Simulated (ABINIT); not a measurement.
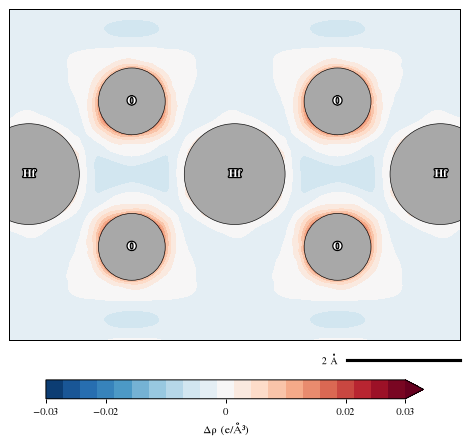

HfO₂. Difference of the valence pseudo-densities of two functionals at the same geometry, on the (011̄) plane of the calculation cell: one of BP86 and SOGGA less the other.

Both computed with ABINIT (plane waves, PAW), on the same k-point mesh. Grey discs cover the atomic cores.

```
Hf O
1.0
     0.00000    2.55750    2.55750
     2.55750    0.00000    2.55750
     2.55750    2.55750    0.00000
Hf O
1 2
Cartesian
  0.0000 0.0000 0.0000
  3.8363 3.8363 3.8363
  1.2788 1.2788 1.2788
```

Q: Which was subtracted from which, and what does the map show?

A: It is BP86 less SOGGA. Against SOGGA, BP86 gives less density in the space between the atoms (−0.002 e/Å³ on average).

Wall times with 3 atoms in the input: SOGGA band structure, 87 s; BP86 band structure, 94 s. They ran on one thread of Arm Neoverse V1. Each time covers all that its run computed. The hosts were shared with other jobs, which can slow a run.
